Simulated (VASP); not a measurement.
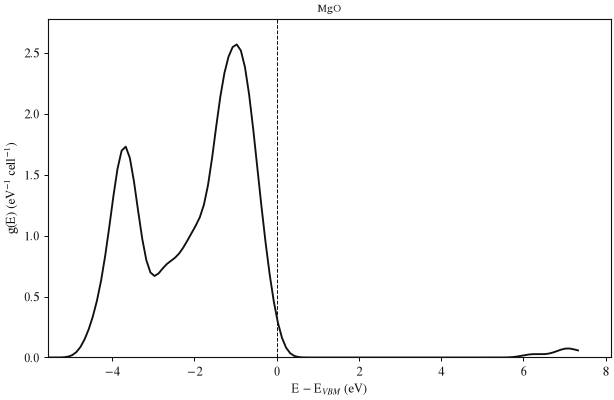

Density of states of rocksalt MgO, space group Fm-3m (No. 225), 2 atoms in the primitive cell (cubic a = 4.194 Å). VASP 6.6.1; r2SCAN, VASP PAW PBE potentials, release 64 (Mg, O), no spin polarisation, no spin-orbit coupling, 12×12×12 k mesh, 520 eV cutoff, Gaussian smearing of 0.02 eV. Energies are counted from the top of the valence band. The DOS curve is built from the levels of the k mesh with Gaussians 0.55 eV wide, which also blur the band edges; ripples of that width can come from the mesh.

There is a gap; over the k points computed it is 5.74 eV (direct to within 0.02 eV). Within the window shown, the tallest peak of the filled states lies 1.0 eV under the valence-band top, at about 2.6 states per eV and cell.

The PAW data sets were made with another functional. LDA, GGA and most meta-GGA functionals understate gaps. The cell is a database's computed one.

The r2SCAN band structure behind this (2 atoms in its input) took 86 s of wall time on one MPI rank of Intel Xeon Platinum 8259CL (Skylake/Cascade Lake). Command: `mpirun -np 1 vasp_std > vasp.out`. The host was shared, so the time is rough.
